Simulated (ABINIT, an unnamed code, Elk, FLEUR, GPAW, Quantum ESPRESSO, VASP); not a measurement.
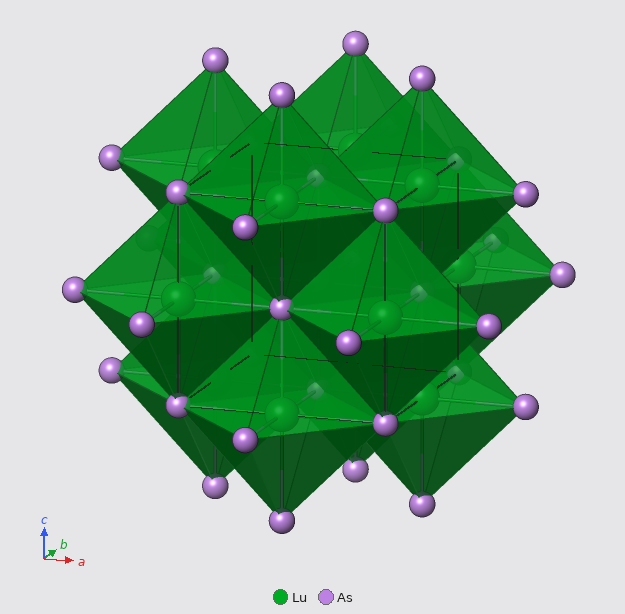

LuAs, rock salt (NaCl type), space group Fm-3m (No. 225), a = 5.676 Å, b = 5.676 Å, c = 5.676 Å, α = 90.00°, β = 90.00°, γ = 90.00° (22.86 Å³/atom). Polyhedral drawing of the structure, looking slightly off an axis. The lines enclose the conventional unit cell; boundary atoms appear with their images. Some atoms of the next cells are drawn as well. The cell is a structure listed in the Materials Project.

The cell was scaled uniformly, at fixed shape and fractional positions, in eight programs or potential sets. Alike in all runs: functional PBE; k mesh 8 × 8 × 8 on the run's cell of 2 atoms; occupations fermi-dirac, width 0.05 eV; no spin polarisation; no spin-orbit coupling.

Energies from ABINIT (JTH PAW PBE v2.0):

| volume (Å³/atom) | E − E(lowest point) (meV/atom) |
| --- | --- |
| 21.491 | 33.69 |
| 21.948 | 16.97 |
| 22.405 | 6.13 |
| 22.863 | 0.58 |
| 23.320 | 0.00 |
| 23.777 | 3.73 |
| 24.234 | 11.37 |

Question: What equilibrium volume and bulk modulus do these points give?

Answer: V0 = 23.15 Å³/atom (a0 = 5.700 Å), B0 = 80.4 GPa and B0′ = 4.1. V0 lies 1.3 % above the volume of the cell as given.

The same fit in all programs:

| program | V0 (Å³/atom) | a0 (Å) | B0 (GPa) | B0′ |
| --- | --- | --- | --- | --- |
| ABINIT (JTH PAW PBE v2.0) | 23.15 | 5.700 | 80.4 | 4.1 |
| FLEUR (all-electron) | 23.11 | 5.697 | 79.1 | 4.1 |
| Quantum ESPRESSO (SSSP 1.3 efficiency) | 23.16 | 5.701 | 79.7 | 4.0 |
| GPAW (PAW data 1.2.1) | ? | ? | ? | ? |
| Elk (all-electron) | 23.11 | 5.697 | 79.3 | 4.0 |
| VASP (PBE potentials, release 64 Lu, As) | 23.22 | 5.706 | 79.4 | 4.0 |
| unnamed-code LAPW (all-electron) | 23.11 | 5.697 | 79.3 | 4.0 |
| unnamed code (unnamed-code PAW soft_1) | 23.11 | 5.696 | 79.2 | 4.1 |

Question: What does GPAW (PAW data 1.2.1) give?

Answer: V0 = 23.17 Å³/atom, a0 = 5.702 Å, B0 = 79.4 GPa and B0′ = 4.1. The other rows span 23.11 to 23.22 Å³/atom and 79.1 to 80.4 GPa.

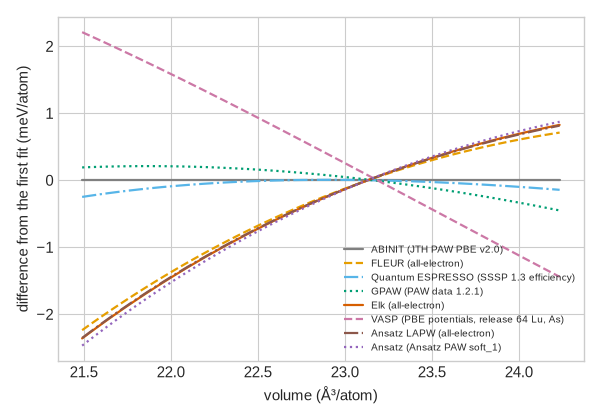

Each fitted curve, counted from its own minimum, less that of ABINIT (JTH PAW PBE v2.0). With one functional throughout, the spread comes from potentials, basis sets and numerical settings; B0′ is uncertain by a few tenths over so narrow a range.

Notes on single rows: GPAW (PAW data 1.2.1): one-centre terms of the f shell are cut off.

Wall times with 2 atoms in the input, where recorded: PBE equation of state in the unnamed code (2 runs), 14 to 59 s each on one thread. They ran on various Arm Neoverse and Intel Xeon processors. The hosts were shared, and the unnamed code was a development build. Quantum ESPRESSO was version 7.5.
